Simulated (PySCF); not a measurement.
# Tune calculation of ZnAg

ZnAg (Pm-3m, 2 atoms in the cell), computed with Kohn-Sham DFT of a periodic cell in Gaussian orbitals, PBE, DZVP-MOLOPT-SR/GTH-PBE, no spin polarisation (PySCF 2.14.0).

The structure derives from an entry of the Crystallography Open Database. It belongs to a series of runs on one base structure; here: solver = diis.

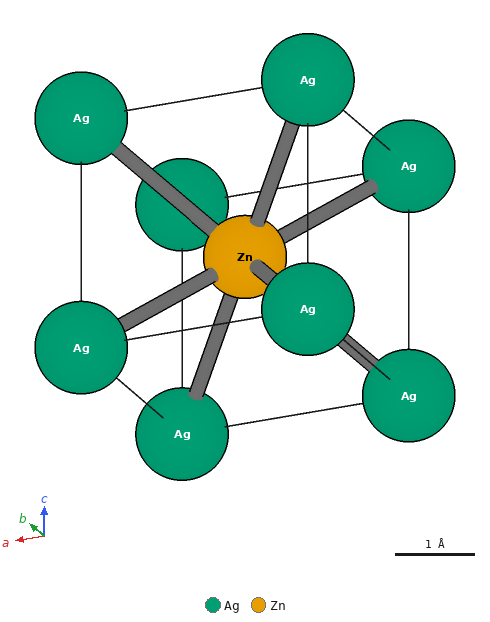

*The structure (ball-and-stick view of the cell of the calculation, seen at an oblique angle).*

Key numbers

```csv
quantity,value
outcome,converged
space group (tolerance 0.01 Å),Pm-3m (221)
electrons treated,23
free energy,−2654.4296 eV
total energy,−2654.3958 eV
Fermi energy,11.402 eV
gap on the k-point mesh,none (metallic)
hardware,"1 thread of Arm Neoverse N1, 90 GiB of memory available, host not shared"
wall time,79 s
peak memory,0.81 GiB
```

Remarks

Points of doubt noted for this run: coarse mesh; density mesh low for hard elements. The k-point mesh may be coarse for a cell of this size, so the results may not be converged.

Input
```python
import json
import numpy as np
from pyscf.pbc import gto, scf, dft, df

cell = gto.Cell()
cell.a = '''
  3.1560000000    0.0000000000    0.0000000000
  0.0000000000    3.1560000000    0.0000000000
  0.0000000000    0.0000000000    3.1560000000'''
cell.atom = '''
Ag   0.0000000000    0.0000000000    0.0000000000
Zn   1.5780000000    1.5780000000    1.5780000000'''
cell.unit = 'A'
cell.basis = {'Ag': 'DZVP-MOLOPT-SR-GTH-q11', 'Zn': 'DZVP-MOLOPT-SR-GTH-q12'}
cell.pseudo = {'Ag': 'GTH-PBE-q11', 'Zn': 'GTH-PBE-q12'}
cell.ke_cutoff = 130  # hartree
cell.exp_to_discard = 0.02
cell.precision = 1e-08
cell.space_group_symmetry = True
cell.symmorphic = False
cell.max_memory = 26880  # MB
cell.verbose = 4
cell.build()

res = {}
kpts = cell.make_kpts([2, 2, 2], space_group_symmetry=True, time_reversal_symmetry=True)
cell.space_group_symmetry = False  # the mesh holds the operations; no search on the supercells of the integral code
mf = dft.KRKS(cell, kpts, xc='pbe')
mf = mf.multigrid_numint()
mf = mf.smearing(sigma=0.00183747, method='fermi')  # hartree
mf.conv_tol = 1e-07
mf.max_cycle = 100

mf.kernel()
res.update(converged=bool(mf.converged), e_tot=mf.e_tot, nelec=cell.nelectron, nao=cell.nao, mesh=list(map(int, cell.mesh)), a=cell.lattice_vectors().tolist(), coords=cell.atom_coords().tolist(),
           mo_energy=[np.real(x).tolist() for x in mf.mo_energy], mo_occ=[np.real(x).tolist() for x in mf.mo_occ])
res.update(e_free=mf.e_free, e_zero=mf.e_zero)
res.update(kpts=kpts.kpts_scaled_ibz.tolist(), weights=kpts.weights_ibz.tolist())
res['parts'] = {k: float(np.real(v)) for k, v in mf.scf_summary.items() if np.isscalar(v)}
json.dump(res, open('results.json', 'w'))
if not mf.converged:
    raise SystemExit('SCF not converged')

print('levels (eV)')
for i, kp in enumerate(res['kpts'][:40]):
    print('k %7.4f %7.4f %7.4f  ' % tuple(kp), ' '.join('%.3f' % (x * 27.211386) for x in res['mo_energy'][i][:17]))

mf = mf.to_khf()  # unfold to the whole mesh
kpts = mf.kpts
# Mulliken populations
dm, s = np.asarray(mf.make_rdm1()), np.asarray(mf.get_ovlp())
sites = cell.aoslice_by_atom()[:, 2:]
tot = np.einsum('kij,kji->i', dm, s).real / len(kpts)
res['mulliken'] = [cell.atom_charge(i) - tot[a0:a1].sum() for i, (a0, a1) in enumerate(sites)]
print('Mulliken charges', np.round(res['mulliken'], 5))
res['meta_lowdin'] = mf.mulliken_meta()[1].tolist()
res['done'] = True
json.dump(res, open('results.json', 'w'))
```

Command:
```bash
OMP_NUM_THREADS=1 python -u run.py > log
```

The program's output
```
UserWarning: Electron number 23 and spin 0 are not consistent in cell

  warnings.warn('Electron number %d and spin %d are not consistent '
Discarded 0 diffused primitive functions, 0 contracted functions

PySCF version 2.14.0

[INPUT] verbose = 4
[INPUT] num. atoms = 2
[INPUT] num. electrons = 23
[INPUT] charge = 0
[INPUT] spin (= nelec alpha-beta = 2S) = 0
[INPUT] symmetry False subgroup None
[INPUT] Mole.unit = A
[INPUT] Symbol           X                Y                Z      unit          X                Y                Z       unit  Magmom
[INPUT]  1 Ag     0.000000000000   0.000000000000   0.000000000000 AA    0.000000000000   0.000000000000   0.000000000000 Bohr   0.0
[INPUT]  2 Zn     1.578000000000   1.578000000000   1.578000000000 AA    2.981987824564   2.981987824564   2.981987824564 Bohr   0.0

nuclear repulsion = -80.7846128857651
number of shells = 8
number of NR pGTOs = 176
number of NR cGTOs = 50
basis = {'Ag': 'DZVP-MOLOPT-SR-GTH-q11', 'Zn': 'DZVP-MOLOPT-SR-GTH-q12'}
ecp = {}
lattice vectors  a1 [5.963975649, 0.000000000, 0.000000000]
                 a2 [0.000000000, 5.963975649, 0.000000000]
                 a3 [0.000000000, 0.000000000, 5.963975649]
dimension = 3
low_dim_ft_type = None
Cell volume = 212.133
exp_to_discard = 0.02
rcut = 32.480073214940184 (nimgs = [6 6 6])
precision = 1e-08
pseudo = {'Ag': 'GTH-PBE-q11', 'Zn': 'GTH-PBE-q12'}
ke_cutoff = 130
    = [33 33 33] mesh (35937 PWs)
[Cell] Point group symbol:  m-3m
time reversal: False
k-points in IBZ                         weights
  0:  0.000000,  0.000000,  0.000000    1/8
  1:  0.500000,  0.000000,  0.000000    3/8
  2:  0.500000,  0.500000,  0.000000    3/8
  3:  0.500000,  0.500000,  0.500000    1/8

******** <class 'pyscf.pbc.scf.smearing.SmearingKsymAdaptedKRKS'> ********
method = SmearingKsymAdaptedKRKS
initial guess = minao
damping factor = 0
level_shift factor = 0
DIIS = <class 'pyscf.scf.diis.CDIIS'>
diis_start_cycle = 1
diis_space = 8
diis_damp = 0
SCF conv_tol = 1e-07
SCF conv_tol_grad = None
SCF max_cycles = 100
direct_scf = True
direct_scf_tol = 1e-13

******** PBC SCF flags ********
N kpts (BZ) = 8
N kpts (IBZ) = 4
Exchange divergence treatment (exxdiv) = ewald
    madelung (= occupied orbital energy shift) = 0.23786963985137866
    Total energy shift due to Ewald probe charge = -1/2 * Nelec*madelung = -2.73550085829
DF object = <pyscf.pbc.df.fft.FFTDF object>
XC functionals = pbe
small_rho_cutoff = 0
Uniform grid, mesh = [33 33 33]
Set gradient conv threshold to 0.000316228
nelec by numeric integration = 22.999999967565184
init E= -97.6572423011333
    sigma = 0.00183747  Optimized mu = 0.423073943637  entropy = 0.67616344138
nelec by numeric integration = 22.999999958203446
    Total E(T) = -97.5169110243395  Free energy = -97.5181534543781  E0 = -97.5175322393588
cycle= 1 E= -97.5169110243395  delta_E= 0.14  |g|= 0.466  |ddm|=  4.9
    sigma = 0.00183747  Optimized mu = 0.420865107697  entropy = 0.675841813299
nelec by numeric integration = 22.99999998189715
    Total E(T) = -97.5021432833846  Free energy = -97.5033851224413  E0 = -97.5027642029129
cycle= 2 E= -97.5021432833846  delta_E= 0.0148  |g|= 0.549  |ddm|=  7.7
    sigma = 0.00183747  Optimized mu = 0.419064300556  entropy = 0.675841813953
nelec by numeric integration = 22.99999997000636
    Total E(T) = -97.5472322689605  Free energy = -97.5484741080184  E0 = -97.5478531884894
cycle= 3 E= -97.5472322689605  delta_E= -0.0451  |g|= 0.0138  |ddm|= 4.17
    sigma = 0.00183747  Optimized mu = 0.419091422629  entropy = 0.675841813583
nelec by numeric integration = 22.999999970298987
    Total E(T) = -97.5472281333099  Free energy = -97.5484699723671  E0 = -97.5478490528385
cycle= 4 E= -97.5472281333099  delta_E= 4.14e-06  |g|= 0.0165  |ddm|= 0.101
    sigma = 0.00183747  Optimized mu = 0.419035263026  entropy = 0.675841813702
nelec by numeric integration = 22.999999970128798
    Total E(T) = -97.5472473416578  Free energy = -97.5484891807153  E0 = -97.5478682611866
cycle= 5 E= -97.5472473416578  delta_E= -1.92e-05  |g|= 0.000918  |ddm|= 0.0582
    sigma = 0.00183747  Optimized mu = 0.419022003512  entropy = 0.675841813709
nelec by numeric integration = 22.999999970130084
    Total E(T) = -97.5472473998844  Free energy = -97.5484892389418  E0 = -97.5478683194131
cycle= 6 E= -97.5472473998844  delta_E= -5.82e-08  |g|= 1.15e-05  |ddm|= 0.00147
    sigma = 0.00183747  Optimized mu = 0.419021968252  entropy = 0.675841813709
nelec by numeric integration = 22.99999997013073
    Total E(T) = -97.5472473998703  Free energy = -97.5484892389277  E0 = -97.547868319399
Extra cycle  E= -97.5472473998703  delta_E= 1.41e-11  |g|= 1.59e-05  |ddm|= 0.000212
converged SCF energy = -97.5472473998703
levels (eV)
k  0.0000  0.0000  0.0000   3.463 4.879 4.879 5.451 5.451 5.451 7.266 7.266 8.407 8.407 8.407 18.386 18.386 18.386 24.348 24.348 25.071
k  0.5000  0.0000  0.0000   5.215 5.242 5.434 5.434 5.588 6.362 6.989 7.616 7.616 7.706 8.270 10.177 23.592 23.592 24.849 24.849 25.481
k  0.5000  0.5000  0.0000   4.833 4.855 5.170 5.170 5.750 6.528 7.590 8.219 8.219 8.721 11.322 11.322 14.301 15.178 24.151 27.679 27.679
k  0.5000  0.5000  0.5000   5.189 5.189 5.189 5.758 5.758 6.567 6.567 6.567 8.752 8.752 14.966 17.144 17.144 17.144 17.645 17.645 17.645
Mulliken charges [-0.25336  0.25336]
 ** Mulliken pop on meta-lowdin orthogonal AOs **
 ** Mulliken pop  **
pop of  0 Ag 5s           0.93237
pop of  0 Ag 6s           0.00504
pop of  0 Ag 5px          0.11234
pop of  0 Ag 5py          0.11234
pop of  0 Ag 5pz          0.11234
pop of  0 Ag 6px          0.00348
pop of  0 Ag 6py          0.00348
pop of  0 Ag 6pz          0.00348
pop of  0 Ag 4dxy         1.94519
pop of  0 Ag 4dyz         1.94519
pop of  0 Ag 4dz^2        1.98338
pop of  0 Ag 4dxz         1.94519
pop of  0 Ag 4dx2-y2      1.98338
pop of  0 Ag 5dxy         0.00189
pop of  0 Ag 5dyz         0.00189
pop of  0 Ag 5dz^2        0.00109
pop of  0 Ag 5dxz         0.00189
pop of  0 Ag 5dx2-y2      0.00109
pop of  0 Ag 4f-3         0.00721
pop of  0 Ag 4f-2         0.00006
pop of  0 Ag 4f-1         0.00911
pop of  0 Ag 4f+0         0.00437
pop of  0 Ag 4f+1         0.00911
pop of  0 Ag 4f+2         0.01196
pop of  0 Ag 4f+3         0.00721
pop of  1 Zn 4s           0.97708
pop of  1 Zn 5s           0.00471
pop of  1 Zn 4px          0.14685
pop of  1 Zn 4py          0.14685
pop of  1 Zn 4pz          0.14685
pop of  1 Zn 5px          0.00645
pop of  1 Zn 5py          0.00645
pop of  1 Zn 5pz          0.00645
pop of  1 Zn 3dxy         1.99022
pop of  1 Zn 3dyz         1.99022
pop of  1 Zn 3dz^2        1.99844
pop of  1 Zn 3dxz         1.99022
pop of  1 Zn 3dx2-y2      1.99844
pop of  1 Zn 4dxy         0.00104
pop of  1 Zn 4dyz         0.00104
pop of  1 Zn 4dz^2        0.00244
pop of  1 Zn 4dxz         0.00104
pop of  1 Zn 4dx2-y2      0.00244
pop of  1 Zn 4f-3         0.05914
pop of  1 Zn 4f-2         0.00004
pop of  1 Zn 4f-1         0.08709
pop of  1 Zn 4f+0         0.01721
pop of  1 Zn 4f+1         0.08709
pop of  1 Zn 4f+2         0.12901
pop of  1 Zn 4f+3         0.05914
 ** Mulliken atomic charges  **
charge of    0Ag =     -0.14407
charge of    1Zn =      0.14407
```
